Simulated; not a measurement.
A series of calculations on ZnSe

Part 1: Relaxation

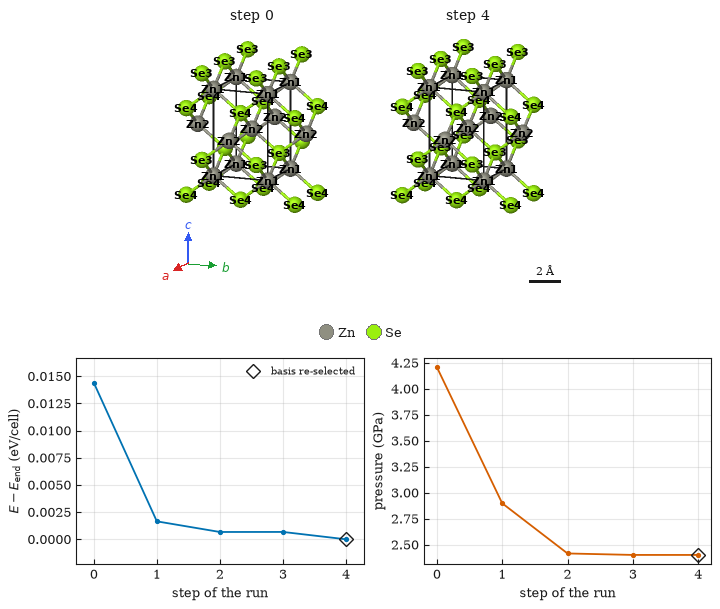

First and last geometry of a relaxation of crystalline ZnSe (set up in I-4m2), with the history of the run. Style: ball-and-stick. Shown: the cell of the calculation, slightly off an axis.

Case: biaxial strain in the a-b plane of -4.0 %; c and atoms relaxed.

These are results of DFT PBEsol, scalar-relativistic, plane waves, PAW, not measurements. Set-up: plane-wave cutoff 420 eV; k-point mesh 8 × 8 × 6; occupations gaussian; smearing width 0.02 eV; no spin polarisation; cell relaxed at fixed a, b, gamma; force threshold 0.008 eV/Å; at most 40 steps.

### What do the curves and the structures tell?

It converged. The atoms keep their places relative to the cell (all moves are under 0.005 Å). The volume changes by +2.2 %, with a = b unchanged at 3.824 Å, c 5.768 → 5.895 Å (+2.2 %). Among the contacts that change: Zn1–Se3 2.395 → 2.414 Å. The space group stays I-4m2 (No. 119). The energy falls by 14.4 meV per cell of the calculation in 3 accepted moves (4 points after the start). All forces vanish by symmetry, so only the cell relaxes. Pressure: 4.21 GPa at the start and 2.40 GPa at the end. The SCF was repeated once at an unchanged geometry on a basis and grid sized afresh for the cell, which shifted the energy by 0.7 meV per cell of the calculation at most. Cost: 48 s on 1 thread of Intel(R) Xeon(R) 6975P-C (Granite Rapids), with other jobs on the host, peak memory 0.48 GiB.

Part 2: Relaxation

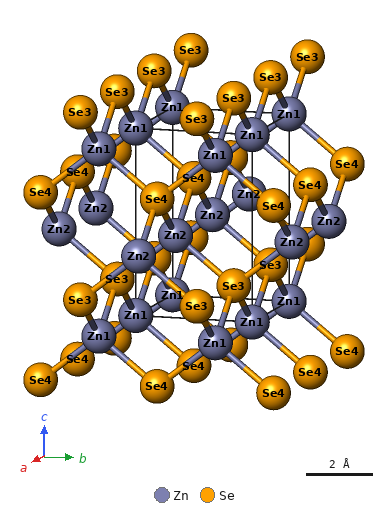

Crystalline ZnSe (set up in I-4m2), before the relaxation. Style: ball-and-stick. Shown: the cell of the calculation, repeated 2 × 1 × 1 with one cell outlined, slightly off an axis.

Case: biaxial strain in the a-b plane of -6.0 %; c and atoms relaxed.

Theory: DFT PBEsol, scalar-relativistic, plane waves, PAW.

The input:
```yaml
crystal:
  lattice:
    - [2.6476262494, 2.6476262494, 0.0]
    - [-2.6476262494, 2.6476262494, 0.0]
    - [0.0, 0.0, 5.8360442433]
  atoms:
    - { symbol: Zn, position: [0.0, 0.0, 0.0] }
    - { symbol: Zn, position: [0.5, 0.5, 0.5] }
    - { symbol: Se, position: [0.5, 0.0, 0.25] }
    - { symbol: Se, position: [0.0, 0.5, 0.75] }
basis:
  ecutwfc: 420
kpoints:
  mp_grid: { grid: [8, 8, 6] }
hamiltonian:
  xc: pbesol
scf:
  occupations: { method: gaussian, width: 0.02 }
output:
  forces: true
  stress: true
  eigenvalues: true
relax:
  adjacent_minimum: "off"
  f_tol: 0.008
  max_steps: 40
  cell: { stress_tol: 0.015, fix: [a, b, gamma] }
```

Run as
```bash
dft run input.yaml --threads 1 --pin off --max-ram 2560MiB --backend cpu --events-out ev --progress --plain --runs-dir out
```

### Predict the outcome.

After 3 accepted moves (4 points after the start) the energy has fallen by 33.0 meV per cell of the calculation. All forces vanish by symmetry, so only the cell relaxes. Pressure: 6.78 GPa at the start and 3.85 GPa at the end. At 1 point the geometry stayed and the basis and grid were re-selected for the new cell (energy shift of 1.0 meV per cell of the calculation at most each time). The atoms keep their places relative to the cell (all moves are under 0.005 Å). The drawn cell changes as follows: a = b unchanged at 3.744 Å, c 5.836 → 6.022 Å (+3.2 %); the volume changes by +3.2 %. Near-neighbour distances that change, for instance: Zn1–Se3 2.374 → 2.402 Å. The space group stays I-4m2 (No. 119).

After the run, drawn alike:

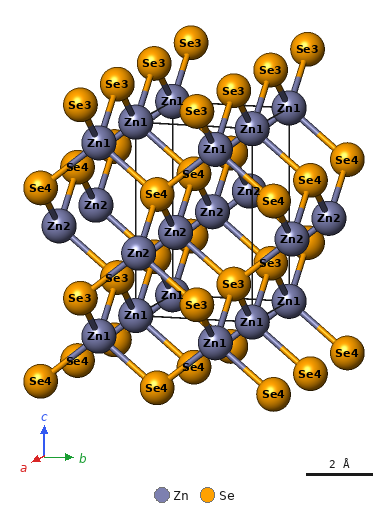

Part 3: A change

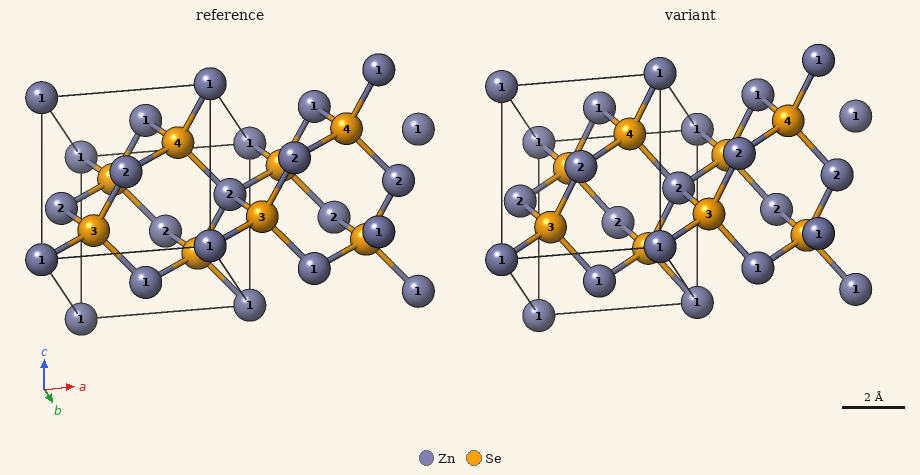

Left: solid ZnSe (set up in F-43m). Right: the same structure after one change, at the same scale. A ball-and-stick model of the conventional cell (2 times the calculation's cell), repeated 2 × 1 × 1 with one cell outlined, seen from a free direction. Lengths and directions refer to the drawn axes.

Theory: DFT PBEsol, scalar-relativistic, plane waves, PAW. Set-up: plane-wave cutoff 420 eV; k-point mesh 8 × 8 × 6; occupations gaussian; smearing width 0.02 eV; no spin polarisation.

### What was changed?

Biaxial strain in the a–b plane, −6.0 %, is applied. The c axis and the atoms are relaxed.

### What does the change do?

The drawn cell changes as follows: a = b 5.633 → 5.295 Å (−6.0 %), c 5.633 → 6.022 Å (+6.9 %); the volume changes by −5.5 %. The atoms keep their places relative to the cell (all moves are under 0.005 Å). Near-neighbour distances before and after: Se–Zn 2.439 → 2.402 Å. The space group (tolerance 0.01 Å) goes from F-43m (No. 216) to I-4m2 (No. 119). The energy rises by 45.5 meV per atom. Pressure: 0.0 GPa before, 3.8 GPa after. The principal stresses (compression positive) are 0.0 GPa along c and 5.8 GPa across it.
